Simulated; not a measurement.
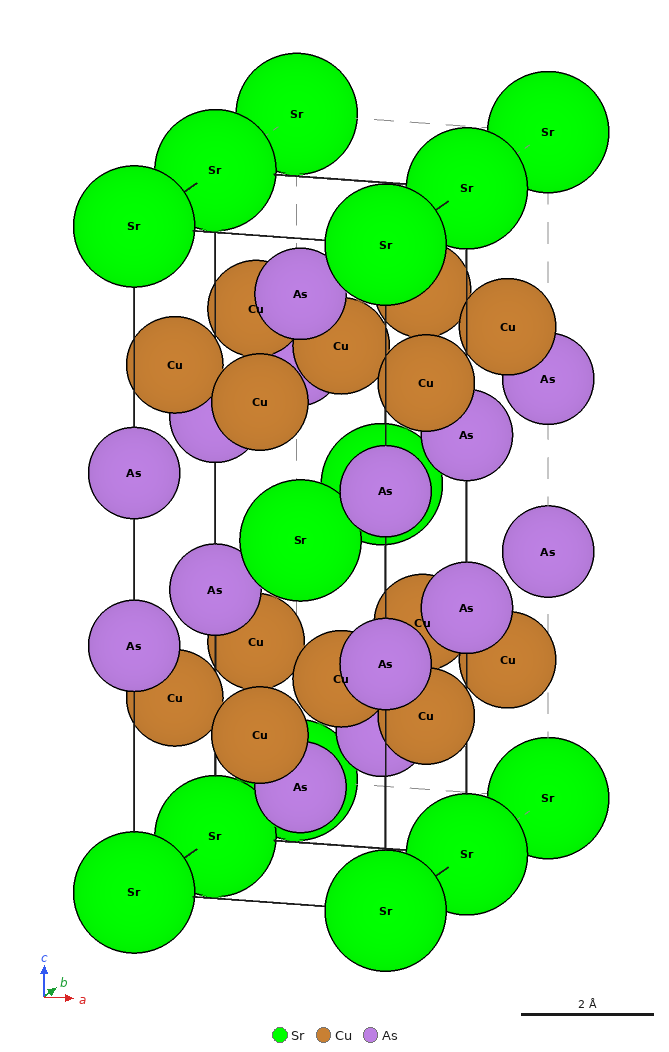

Drawn in the spheres-only manner and seen from a general direction. A block of 1×2×1 cells is shown, with one conventional unit cell in solid outline. Cell: a = 4.028 Å, b = 4.028 Å, c = 10.413 Å, α = 90.00°, β = 90.00°, γ = 90.00°.

Chemical formula SrCu2As2. The space group is I4/mmm (No. 139); the lattice is body-centred tetragonal. Its structure type: ThCr₂Si₂ type. The cell comprises 2 formula units: 2 Sr, 4 Cu, 4 As.

It goes back to a structure listed in the Materials Project. Earlier steps of the study may have refined or changed the cell and positions. The program was used for an electronic-structure calculation on it.

At this level of theory the cell isn't at rest (compressed, at 11 GPa and force components up to 0.7 eV/Å), so its distances can differ from those at equilibrium, the more so the softer the solid.

The PBEsol single point behind this (5 atoms in its input) needed 4.7 s of wall time on one thread (processor not recorded). The command was `dft run input.yaml --threads 1 --pin off --max-ram 1331MiB --backend cpu --events-out ev --progress --plain --runs-dir out`. The program was a development build.
